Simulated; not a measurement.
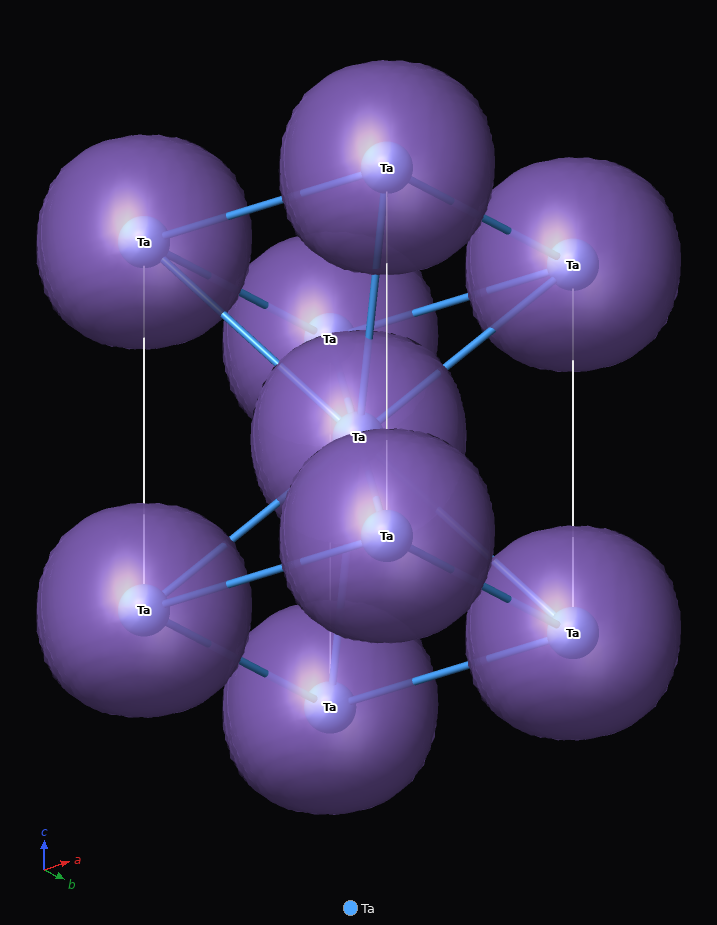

Figure 1: Ta. Isosurface of the valence electron density at 0.4 e/Å³ (purple), seen at an oblique angle. Sticks mark near contacts.

Space group I4/mmm; changed on purpose from its base cell (strain +0.050 along x and y, -0.025 along z, atoms carried along); computed pressure about −18 GPa in this cell; computed without spin polarisation.

All numbers below come from DFT PBEsol, scalar-relativistic, plane waves, PAW.

Which contacts does the surface bridge?

At this value the density breaks into separate islands; it holds about 70 % of the electrons treated as valence (semicore included). It bridges none of the near contacts. It is pinched off along the sampled Ta–Ta (3.02 Å) and Ta–Ta (3.13 Å) contacts. On the grid the lowest density along these lines, outside the cores, is 0.25 e/Å³ (Ta–Ta, 3.02 Å) and 0.23 e/Å³ (Ta–Ta, 3.13 Å).

Cost: the PBEsol single point behind this took 7 s (wall time) on one thread of Intel Xeon Platinum 8488C (Sapphire Rapids), with a peak memory of 0.49 GiB. The host was shared with other jobs. The program was a development build.
